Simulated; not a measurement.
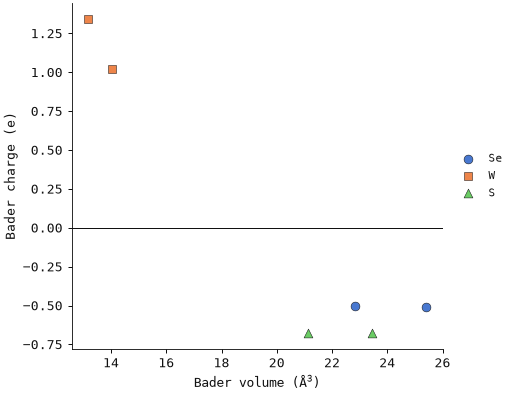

Bader charges of the atoms (positive: electrons lost), against the volumes of their basins.

Calculation on WSeS, space group P3m1, 6 atoms in the cell.

Computed with an electronic-structure code: DFT PBEsol, scalar-relativistic, plane waves, PAW, no spin polarisation, 12×12×2 k mesh, 420 eV cutoff, Gaussian smearing of 0.02 eV.

### What are the charges by element?

The Bader charges are W from +1.02 to +1.35 e, Se −0.51 e and S −0.68 e. Summed over the cell, W gives up most (2.4 e) and S takes most (1.4 e).

### Which atoms take the most room?

Se has the largest basins, 24.1 Å³ on average, and W the smallest, 13.6 Å³.

Spin-orbit coupling is left out, which matters for W.

Cost: the PBEsol single point behind this (6 atoms in its input) needed 2.7 min of wall time on 2 threads of Arm Neoverse V1, with a peak memory of 1 GiB. The host was shared, so the time is rough. The program was a development build.
